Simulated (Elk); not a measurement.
## MnAu2: single-point calculation (part 1 of 2)

The run: single-point calculation of MnAu2 (I4/mmm, 3 atoms in the cell). Method and program: DFT, LDA (Perdew-Wang), all-electron APW+lo, Dirac cores, scalar-relativistic bands, spin-polarised (Elk 11.2.3 (patched build)).

The structure derives from an entry of the Crystallography Open Database. It belongs to a series of runs on one base structure; here: magnetic structure factors without spin-orbit coupling, Elk.

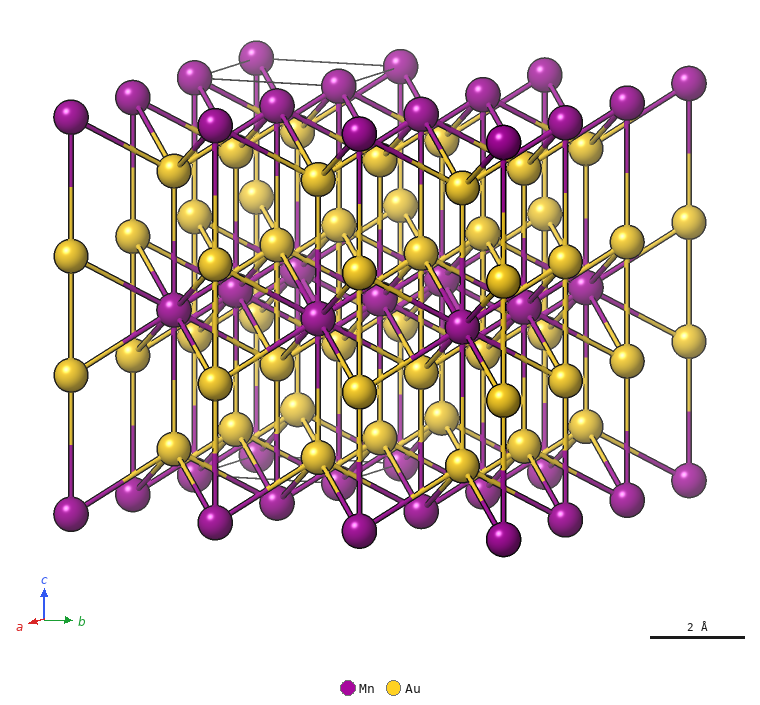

Fig. 1: The structure (ball-and-stick view of the cell 2 times as large as that of the calculation, set on its symmetry axes, repeated 3 × 3 × 1, seen slightly off an axis). An atom can appear more than once, as a periodic image.

**Results in brief**

- outcome: converged
- space group (tolerance 0.01 Å): I4/mmm (139)
- total energy: −39231.299563 hartree
- Fermi energy: 0.392763 hartree
- hardware: 2 threads of AMD EPYC (Zen 5), 16 GiB of memory available, shared host
- wall time: 4.1 min (CPU time 8.2 min)
- peak memory: 0.27 GiB

**Notes**

The electronic state found may not be the lowest one. The program warns: core states of species 2 leak from the muffin-tin. Spin–orbit coupling is left out, which matters for Au.

**Input (elk.in)**
```
tasks
  0
  195
  196

xctype
  3

rgkmax
  7.5

gmaxvr
  14.0

lmaxapw
  9

lmaxo
  7

lmaxi
  2

nrmtscf
  1.5

nempty
  14

epspot
  1e-06

epsengy
  1e-05

maxscl
  160

lradstp
  4

swidth
  0.0018375

hmaxvr
  5.0

reducebf
  0.5

spinpol
  .true.

sppath
  './'

avec
  -3.17757447856 3.17757447856 8.11826343139
  3.17757447856 -3.17757447856 8.11826343139
  3.17757447856 3.17757447856 -8.11826343139

atoms
  2
  'Mn.in'
  1
  0.000000000000 0.000000000000 0.000000000000   0.00000 0.00000 -0.50000
  'Au.in'
  2
  0.350000000000 0.350000000000 0.000000000000   0.00000 0.00000 0.00000
  0.650000000000 0.650000000000 0.000000000000   0.00000 0.00000 0.00000

ngridk
  12 12 12
```

Launch command:
```bash
OMP_NUM_THREADS=2 elk
```

**Standard output**
```
┌─────────────────────────────────┐
│ Elk code version 11.2.3 started │
└─────────────────────────────────┘

┌──────────────────┐
│ Current task : 0 │
└──────────────────┘

Warning(gndstate): core states of species 2 leak from the muffin-tin :   0.1968408422E-02

┌────────────────────┐
│ Current task : 195 │
└────────────────────┘

Info(sfacrho): density structure factors written to SFACRHO.OUT

 Energy window :   -1100000.000       1100000.000

┌────────────────────┐
│ Current task : 196 │
└────────────────────┘

Info(sfacmag): magnetic structure factors written to SFACMAG_j.OUT
 for magnetic components j =  1
 (this corresponds to the z-component of the magnetisation)

 Energy window :   -1100000.000       1100000.000

┌──────────────────┐
│ Elk code stopped │
└──────────────────┘
```

**INFO.OUT (set-up, first and last loops)**
```
┌─────────────────────────┐
│ Elk code version 11.2.3 │
└─────────────────────────┘

All units are atomic (Hartree, Bohr, etc.)

┌─────────────────────────────────────────────────┐
│ Ground-state run starting from atomic densities │
└─────────────────────────────────────────────────┘

Lattice vectors :
  -3.177574479       3.177574479       8.118263431
   3.177574479      -3.177574479       8.118263431
   3.177574479       3.177574479      -8.118263431

Reciprocal lattice vectors :
  0.3242926135E-16  0.9886763237      0.3869784074
  0.9886763237      0.3242926135E-16  0.3869784074
  0.9886763237      0.9886763237     -0.3269850225E-18

Unit cell volume      :    327.8797599
Brillouin zone volume :   0.7565279830

Muffin-tin inner radius fraction :   0.1000000000E-01

Nuclei treated as point charges

Species : 1 (Mn)
 parameters loaded from : Mn.in
 name : manganese
 nuclear charge    :   -25.00000000
 electronic charge :    25.00000000
 atomic mass :    100145.9370
 muffin-tin radius :    1.920000000
 number of radial points in muffin-tin :    749
 inner part over the whole radius :   0.9619167806E-02
 number on inner part of muffin-tin    :    529
 approximate nuclear radius :   0.7074591925E-04
 number of mesh points to nuclear radius :    265
 atomic positions (lattice), magnetic fields (Cartesian) :
  1 :   0.00000000  0.00000000  0.00000000    0.00000000  0.00000000 -0.50000000

Species : 2 (Au)
 parameters loaded from : Au.in
 name : gold
 nuclear charge    :   -79.00000000
 electronic charge :    79.00000000
 atomic mass :    359048.0562
 muffin-tin radius :    2.240000000
 number of radial points in muffin-tin :   1049
 inner part over the whole radius :   0.9412852696E-02
 number on inner part of muffin-tin    :    753
 approximate nuclear radius :   0.1033733540E-03
 number of mesh points to nuclear radius :    416
 atomic positions (lattice), magnetic fields (Cartesian) :
  1 :   0.35000000  0.35000000  0.00000000    0.00000000  0.00000000  0.00000000
  2 :  -0.35000000 -0.35000000  0.00000000    0.00000000  0.00000000  0.00000000

Total number of atoms per unit cell :    3
Total muffin-tin volume :    123.8069662
 ratio of muffin-tin to unit cell volume :   0.3775986852

Spin treatment :
 spin-polarised
 global magnetic field (Cartesian) :    0.000000000       0.000000000       0.000000000
 collinear magnetisation in z-direction

Number of Bravais lattice symmetries :   16
Number of crystal symmetries         :   16
Crystal has inversion symmetry
Real symmetric eigensolver will be used

k-point grid :     12    12    12
k-point offset :    0.000000000       0.000000000       0.000000000
k-point set is reduced with full crystal symmetry group
Total number of k-points :      163

Muffin-tin radius times maximum |G+k| :    7.500000000
 using average radius
Maximum |G+k| for APW functions       :    3.515625000
Maximum (1/2)|G+k|²                   :    6.179809570
Maximum |G| for potential and density :    14.00000000
Constant for pseudocharge density :    8
 order of it for each species :   15  15
 order of it for pair densities of each species (exact exchange by exxq0 0: 16) :    9  12
Radial integration step length :    4

G-vector grid sizes :     42    42    42
Number of G-vectors :    15177

Maximum angular momentum used for
 APW functions            :    9
 outer part of muffin-tin :    7
 inner part of muffin-tin :    2

Total nuclear charge    :   -183.0000000
Total core charge       :    106.0000000
Total valence charge    :    77.00000000
Total excess charge     :    0.000000000
Total electronic charge :    183.0000000

Effective Wigner radius, rₛ :   0.7534567069

Number of empty states         :     42
Total number of valence states :    162
Total number of core states    :    106

Third-order local-orbitals added for an l without core states : T
Total number of local-orbitals :     99

Exchange-correlation functional :      3     0     0
 Perdew-Wang/Ceperley-Alder, Phys. Rev. B 45, 13244 (1992)
 gradient requirement :    0
 local density approximation (LDA)

Smearing type :    3
 Fermi-Dirac
Smearing width :   0.1837500000E-02
Effective electronic temperature (K) :    580.2366081

Mixing type :    3
 Broyden mixing, J. Phys. A: Math. Gen. 17, L317 (1984)

Kohn-Sham potential initialised from atomic data

┌──────────────────────────────┐
│ Self-consistent loop started │
└──────────────────────────────┘

┌─────────────────┐
│ Loop number : 1 │
└─────────────────┘

Energies :
 Fermi                       :     0.22400887304443
 sum of occupied eigenvalues :     -24088.033076440
 electron kinetic            :      44887.476857819
 core electron kinetic       :      43016.095998428
 Coulomb                     :     -83359.467232745
 Coulomb potential           :     -68018.595500976
 nuclear-nuclear             :     -3687.2294621241
 electron-nuclear            :     -91401.454384819
 Hartree                     :      11729.216614198
 Madelung                    :     -49350.169482257
 xc potential                :     -956.79661176295
 xc effective B-field        :    -0.10589149596394
 external B-field            :      0.0000000000000
 exchange                    :     -740.55332263221
 correlation                 :     -18.656560624339
 electron entropic           :    -0.13311413136470E-02
 total energy                :     -39231.201589324
 (external B-field energy excluded from total)

Charges :
 core                        :    106.0000000
 valence                     :    77.00000000
 interstitial                :    7.719941597
 muffin-tins (core leakage)
  species : 1 (Mn)
   atom 1                    :    23.98778888     ( -0.7257491710E-06)
  species : 2 (Au)
   atom 1                    :    75.64613476     (  0.2150427255E-02)
   atom 2                    :    75.64613476     (  0.2150427255E-02)
 total in muffin-tins        :    175.2800584
 total calculated charge     :    182.9954192
 total charge                :    183.0000000
 error                       :   0.4580804371E-02

Moments :
 interstitial                :   0.7162820268E-01
 muffin-tins
  species : 1 (Mn)
   atom 1                    :    2.323107433
  species : 2 (Au)
   atom 1                    :   0.2145611695
   atom 2                    :   0.2145611695
 total in muffin-tins        :    2.752229772
 total moment                :    2.823857975

┌─────────────────┐
│ Loop number : 2 │
└─────────────────┘

Energies :
 Fermi                       :     0.22865600902474
 sum of occupied eigenvalues :     -24088.473221583
 electron kinetic            :      44889.175529787
 core electron kinetic       :      43016.877476740
 Coulomb                     :     -83360.819358143
 Coulomb potential           :     -68014.525791591
 nuclear-nuclear             :     -3687.2294621241
 electron-nuclear            :     -91408.290791389
 Hartree                     :      11734.700895370
 Madelung                    :     -49353.556462348
 xc potential                :     -962.99398562362
 xc effective B-field        :    -0.12191532933409
 external B-field            :      0.0000000000000
 exchange                    :     -740.55906150931
 correlation                 :     -18.654485185189
 electron entropic           :    -0.10757237408710E-02
 total energy                :     -39230.858450774
 (external B-field energy excluded from total)

Charges :
 core                        :    106.0000000
 valence                     :    77.00000000
 interstitial                :    7.715131581
 muffin-tins (core leakage)
  species : 1 (Mn)
   atom 1                    :    23.77638255     ( -0.7257423889E-06)
  species : 2 (Au)
   atom 1                    :    75.75424293     (  0.2143072430E-02)
   atom 2                    :    75.75424293     (  0.2143072430E-02)
 total in muffin-tins        :    175.2848684
 total calculated charge     :    182.9954366
 total charge                :    183.0000000
 error                       :   0.4563431036E-02

Moments :
 interstitial                :   0.9738009162E-01
 muffin-tins
  species : 1 (Mn)
   atom 1                    :    2.486781645
  species : 2 (Au)
   atom 1                    :   0.2105914618
   atom 2                    :   0.2105914618
 total in muffin-tins        :    2.907964568
 total moment                :    3.005344660

RMS change in Kohn-Sham potential (target) :   0.4787982312     (  0.1000000000E-05)
Absolute change in total energy (target)   :   0.3431385503     (  0.1000000000E-04)

[... loops left out ...]

┌──────────────────┐
│ Loop number : 20 │
└──────────────────┘

Energies :
 Fermi                       :     0.39276253964381
 sum of occupied eigenvalues :     -24076.844187499
 electron kinetic            :      44909.291551568
 core electron kinetic       :      43018.931872615
 Coulomb                     :     -83380.582543948
 Coulomb potential           :     -67977.352351146
 nuclear-nuclear             :     -3687.2294621241
 electron-nuclear            :     -91485.841277469
 Hartree                     :      11792.488195645
 Madelung                    :     -49391.906368375
 xc potential                :     -1008.5392460353
 xc effective B-field        :    -0.24414211187122
 external B-field            :      0.0000000000000
 exchange                    :     -741.34923515979
 correlation                 :     -18.659068976792
 electron entropic           :    -0.26678403643827E-03
 total energy                :     -39231.299563301
 (external B-field energy excluded from total)

Charges :
 core                        :    106.0000000
 valence                     :    77.00000000
 interstitial                :    7.210084994
 muffin-tins (core leakage)
  species : 1 (Mn)
   atom 1                    :    22.63786430     ( -0.7257665970E-06)
  species : 2 (Au)
   atom 1                    :    76.57602535     (  0.1968408415E-02)
   atom 2                    :    76.57602535     (  0.1968408415E-02)
 total in muffin-tins        :    175.7899150
 total calculated charge     :    182.9958154
 total charge                :    183.0000000
 error                       :   0.4184624381E-02

Moments :
 interstitial                :   0.3316374358
 muffin-tins
  species : 1 (Mn)
   atom 1                    :    3.466892450
  species : 2 (Au)
   atom 1                    :   0.8199435862E-01
   atom 2                    :   0.8199435862E-01
 total in muffin-tins        :    3.630881167
 total moment                :    3.962518603
```
